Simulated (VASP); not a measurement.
System: CO₂, space group I-42d (No. 122).

Input of the run:
```
SYSTEM = CO2
PREC     = Accurate       ! precision mode
ENCUT    = 520            ! plane-wave cutoff, eV
EDIFF    = 1E-7           ! SCF threshold, eV
ISMEAR   = -1             ! smearing method
SIGMA    = 0.05           ! smearing width, eV
LREAL    = .False.        ! projectors in reciprocal space
LASPH    = .True.         ! aspherical terms in the spheres
NELM     = 100            ! most SCF steps
ALGO     = Normal         ! electronic algorithm
ISIF     = 2              ! what is computed and relaxed
LWAVE    = .False.        ! write WAVECAR
LCHARG   = .False.        ! write CHGCAR
GGA      = PS             ! functional
NBANDS   = 25             ! bands
KPAR     = 2
```

Command:
```bash
cat potpaw_PBE.64/O/POTCAR potpaw_PBE.64/C/POTCAR > POTCAR
mpirun -np 2 vasp_std > vasp.out
```

Calculation (VASP 6.6.1): plane-wave DFT, no spin polarisation; energies at scaled volumes of the given cell, shape and fractions fixed, counted from the fit's minimum, third-order Birch-Murnaghan fit. Level: PBEsol.

- k mesh: 9×9×9
- occupations: Fermi–Dirac
- smearing width: 0.05 eV
- potentials: VASP PAW PBE potentials, recommended
- wave cutoff: 520 eV

What does the calculation give for the energy against volume? The volume takes the values 7.3655, 7.5222, 7.6789, 7.8356, 7.9924, 8.1491, 8.3058 Å³/atom.

A third-order Birch–Murnaghan fit gives V0 = 7.70 Å³/atom, B0 = 272 GPa and B′ = 4.3. The energy is 13.56 meV/atom at volume 7.3655 Å³/atom and 35.15 meV/atom at 8.3058 Å³/atom; the lowest computed point is at volume 7.6789 Å³/atom (0.06 meV/atom), in a single well.

```csv
volume (Å³/atom),energy (meV/atom)
7.3655,13.56
7.5222,3.74
7.6789,0.06
7.8356,1.90
7.9924,8.68
8.1491,19.91
8.3058,35.15
```

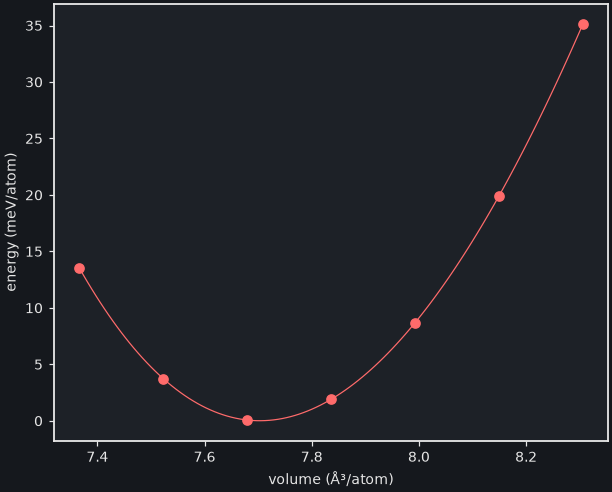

Keep in mind: the atomic fractions, and in a volume scan the shape, are frozen while scaling, which makes layered, chain and framework solids too stiff.

Wall times with 6 atoms in the input: PBEsol single point, 41 s; PBEsol equation of state (7 runs), 39 s to 5.5 min each. They ran on 2 MPI ranks of Intel Xeon Platinum 8259CL (Skylake/Cascade Lake). This isn't a like-for-like benchmark. The hosts were shared with other jobs.
